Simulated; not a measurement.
A series of calculations on WC

Part 1: Relaxation

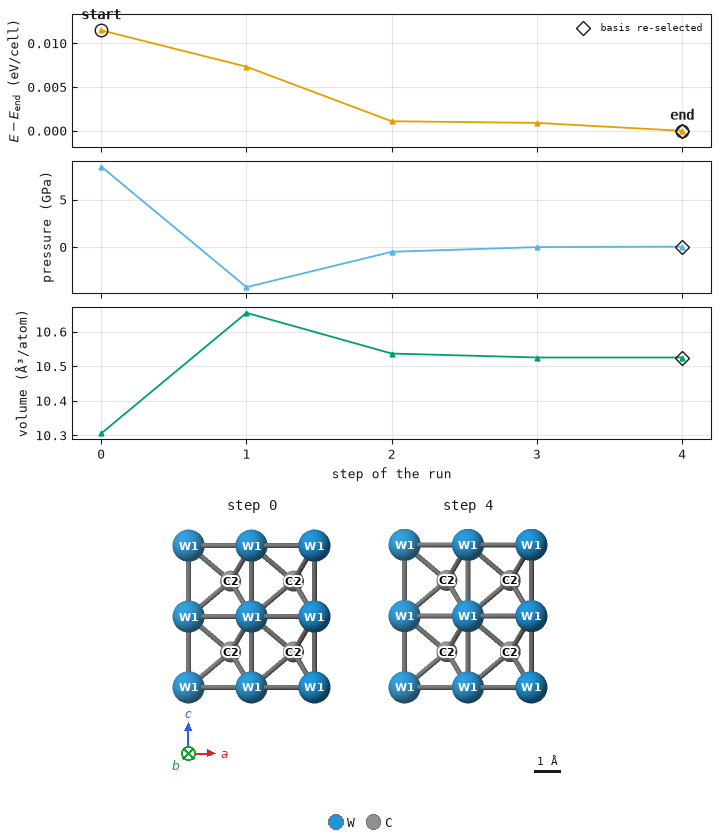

First and last geometry of a relaxation of crystalline WC (set up in P-6m2) (coarse preliminary run), with the history of the run. The picture is a ball-and-stick view of the cell of the calculation, repeated 2 × 1 × 2 with one cell outlined, seen along the b axis.

Level of theory: DFT PBE, scalar-relativistic, plane waves, PAW.

Input file:
```yaml
crystal:
  lattice:
    - [2.900501436, 0.0, 0.0]
    - [-1.450250718, 2.5119079273, 0.0]
    - [0.0, 0.0, 2.829]
  atoms:
    - { symbol: W, position: [0.0, 0.0, 0.0] }
    - { symbol: C, position: [0.6666666667, 0.3333333333, 0.5] }
basis:
  ecutwfc: 420
kpoints:
  mp_grid: { grid: [6, 6, 8] }
hamiltonian:
  xc: pbe
scf:
  occupations: { method: gaussian, width: 0.1 }
output:
  forces: true
  stress: true
  eigenvalues: true
relax:
  adjacent_minimum: "off"
  f_tol: 0.05
  max_steps: 80
  cell: { stress_tol: 0.5 }
```

Command:
```bash
dft run input.yaml --threads 1 --pin off --max-ram 2560MiB --backend cpu --events-out ev --progress --plain --runs-dir out
```

Question: Did the run converge, and what did it change?

Answer: It converged. Over 3 accepted moves (4 points after the start) the energy falls by 11.5 meV per cell of the calculation. All forces vanish by symmetry, so only the cell relaxes. The pressure goes from 8.50 to 0.05 GPa. The SCF was repeated once at an unchanged geometry on a basis and grid sized afresh for the cell, which shifted the energy by 0.9 meV per cell of the calculation at most. The atoms keep their places relative to the cell (all moves are under 0.005 Å). The volume changes by +2.1 %, with a = b 2.901 → 2.923 Å (+0.8 %), c 2.829 → 2.846 Å (+0.6 %). Among the contacts that change: W1–W1 2.901 → 2.923 Å, W1–W1 (another image) 2.829 → 2.846 Å, W1–C2 2.192 → 2.207 Å. The space group stays P-6m2 (No. 187).

Part 2: Relaxation

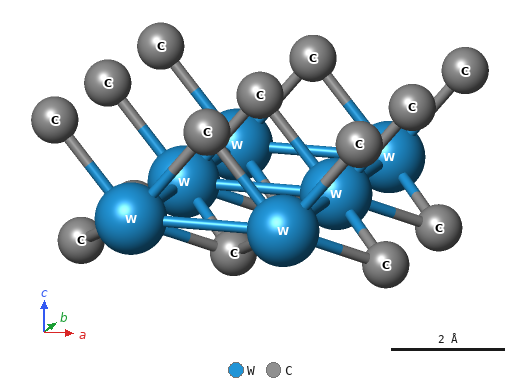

Starting structure of a slab of composition WC (cut from the P-6m2 phase). The picture is a ball-and-stick view of the atoms within 4.2 Å of the atom that moves most (axes of the 2 × 3 repeat of the cell, outlined in the plane, without the vacuum), seen slightly off an axis.

Case: (1 0 0) slab, atoms relaxed. The slab is the (1 0 0) face of WC.

The calculation used DFT PBE, scalar-relativistic, plane waves, PAW.

The input:
```yaml
crystal:
  lattice:
    - [2.8470758829, 0.0, 0.0]
    - [0.0, 2.921771651, 0.0]
    - [0.0, 0.0, 26.8081995445]
  atoms:
    - { symbol: W, position: [0.0, 0.5, 0.2797651512] }
    - { symbol: C, position: [0.5, 0.5, 0.3426893937] }
    - { symbol: W, position: [0.0, 0.0, 0.374151515] }
    - { symbol: C, position: [0.5, 0.0, 0.4370757575] }
    - { symbol: W, position: [0.0, 0.5, 0.4685378787] }
    - { symbol: C, position: [0.5, 0.5, 0.5314621213] }
    - { symbol: W, position: [0.0, 0.0, 0.5629242425] }
    - { symbol: C, position: [0.5, 0.0, 0.625848485] }
    - { symbol: W, position: [0.0, 0.5, 0.6573106063] }
    - { symbol: C, position: [0.5, 0.5, 0.7202348488] }
basis:
  ecutwfc: 420
kpoints:
  mp_grid: { grid: [12, 12, 1] }
hamiltonian:
  xc: pbe
scf:
  occupations: { method: gaussian, width: 0.1 }
output:
  forces: true
  eigenvalues: true
  write_density: true
  write_potential: true
  elf: true
  volumetric_format: npy
relax:
  adjacent_minimum: "off"
  f_tol: 0.02
  max_steps: 60
efield:
  axis: 3
  dipole_correction: true
  ramp_width: 0.04
```

Run as
```bash
dft run input.yaml --threads 1 --pin off --max-ram 2560MiB --backend cpu --events-out ev --progress --plain --runs-dir out
```

### What does the optimiser find from here?

The atom that moves furthest relative to the structure's centre is C10 (0.21 Å along the normal (−c)). By element the largest moves are C 0.21 Å, W 0.08 Å. The lattice vectors keep their values. Among the contacts that change: W9–C10 2.207 → 1.994 Å, C8–W9 2.207 → 2.238 Å. Among the angles between lasting bonds that change: W9–C10–W9 80.3° → 91.1°. The energy falls by 0.520 eV per cell of the calculation in 3 accepted moves (5 points after the start). The largest force component goes from 2.8 to 0.017 eV/Å. The line search rejected the trial step at point 2 of the run, counted from 0. 1 step only repeated the SCF at the same geometry.

Step by step:

| step | E − E(0), meV/atom | largest force component, eV/Å | note |
| --- | --- | --- | --- |
| 0 | 0.00 | 2.7957 |  |
| 1 | -45.34 | 1.1288 |  |
| 2 | -37.71 | 2.1954 | rejected |
| 3 | -51.92 | 0.1021 |  |
| 4 | -51.96 | 0.0172 |  |
| 5 | -51.96 | 0.0172 | same geometry, SCF repeated |

After the run, drawn alike:

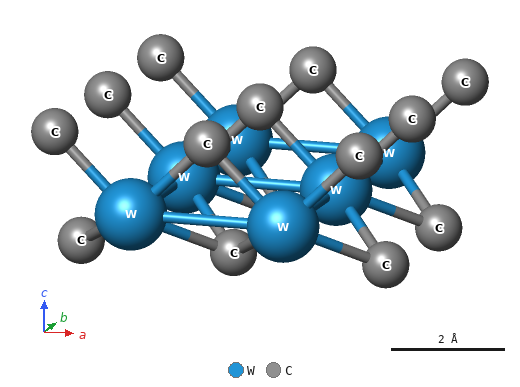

Part 3: A change

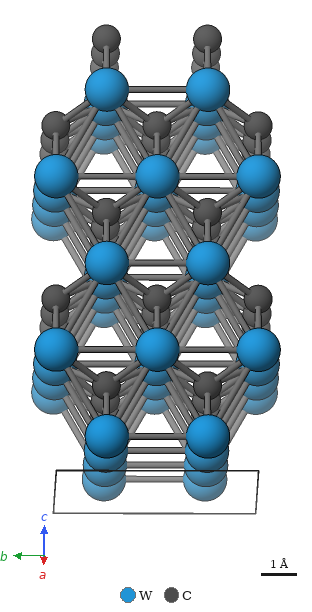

Reference structure: a (1 0 0) slab of WC as cut from the relaxed bulk. The picture is a ball-and-stick view of the 3 × 2 repeat of the cell, outlined in the plane, without the vacuum, seen from a free direction.

The calculation used DFT PBE, scalar-relativistic, plane waves, PAW. (plane-wave cutoff 420 eV; occupations gaussian; smearing width 0.1 eV; no spin polarisation) The k-mesh is chosen for each cell (12×12×14, 12×12×1).

The variant: The atoms of the slab are relaxed at the bulk's in-plane cell.

### What is the effect?

The surface energy (mean of the two faces) falls from 7.49 to 6.99 J/m². The top spacing, between the C and W planes, goes from 1.69 to 1.40 Å (−17.2 %), the bottom one (W to C) from 1.69 to 1.60 Å (−5.4 %). The cell stays as it was. The largest move relative to the structure's centre is that of a C atom, 0.21 Å along the normal (−c). Largest moves by element: C 0.21 Å, W 0.08 Å. Near-neighbour distances before and after: C–W 2.207 → 1.994 to 2.238 Å, W–W 2.922 → 2.885 to 2.979 Å.

The changed structure in the same view:

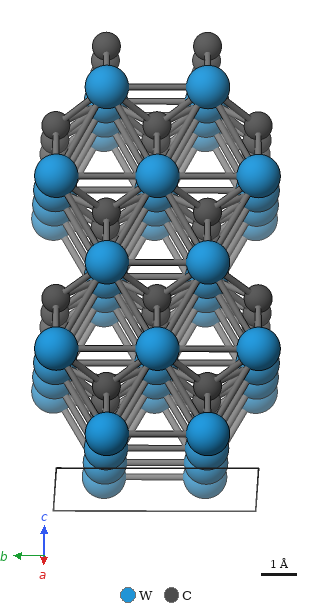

Part 4: Scan

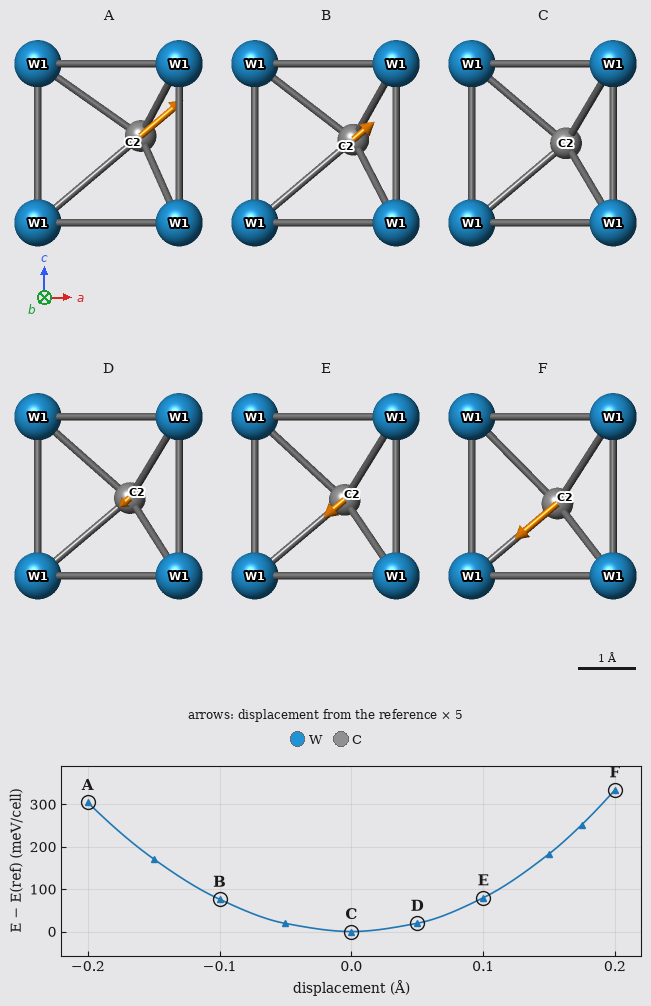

Energy scan for solid WC (P-6m2), in which the whole C sublattice is shifted rigidly, towards the nearest copy of atom 1 (W) at 2.192 Å, all else fixed. The lettered frames are marked on the plot. The picture is a ball-and-stick view of the cell of the calculation, seen along the b axis. Orange arrows: displacements from the reference.

These are results of DFT PBE, scalar-relativistic, plane waves, PAW, not measurements. Settings: plane-wave cutoff 420 eV; k-point mesh 18 × 18 × 16; occupations gaussian; smearing width 0.15 eV; no spin polarisation. Energies (free energies at the smearing named) are counted from the cell as listed in its source, which wasn't relaxed.

Q: Describe the profile.

A: Of the computed points the lowest is at the displacement 0.00 Å, 0 meV/cell. The end points stand at 304 meV/cell (−0.20 Å) and 334 meV/cell (0.20 Å). A fit over the points gives a curvature at zero of about 16 eV/Å² per cell. The well is nearly symmetric. At the highest point the shortest interatomic distance is 1.99 Å, against 2.19 Å in the reference. The distortion takes the space group from P-6m2 to Cm.

The computed points:

```tsv
displacement (Å)	E − E(ref) (meV/cell)
−0.200	304
−0.150	171
−0.100	76
−0.050	19
0.000	0
0.050	20
0.100	80
0.150	183
0.175	252
0.200	334
```

Wall-clock times, where recorded: PBE cell relaxation (2 atoms), 5.8 s on one thread of Intel Xeon Platinum 8259CL (Skylake/Cascade Lake); PBE single point (12 runs, 2 to 10 atoms), 7.7 to 99 s each on one thread of Arm Neoverse V1; PBE relaxation (10 atoms), 8.4 min on one thread of Arm Neoverse V1. The times give a sense of scale, and aren't a controlled comparison. The hosts were shared, and the program was a development build.
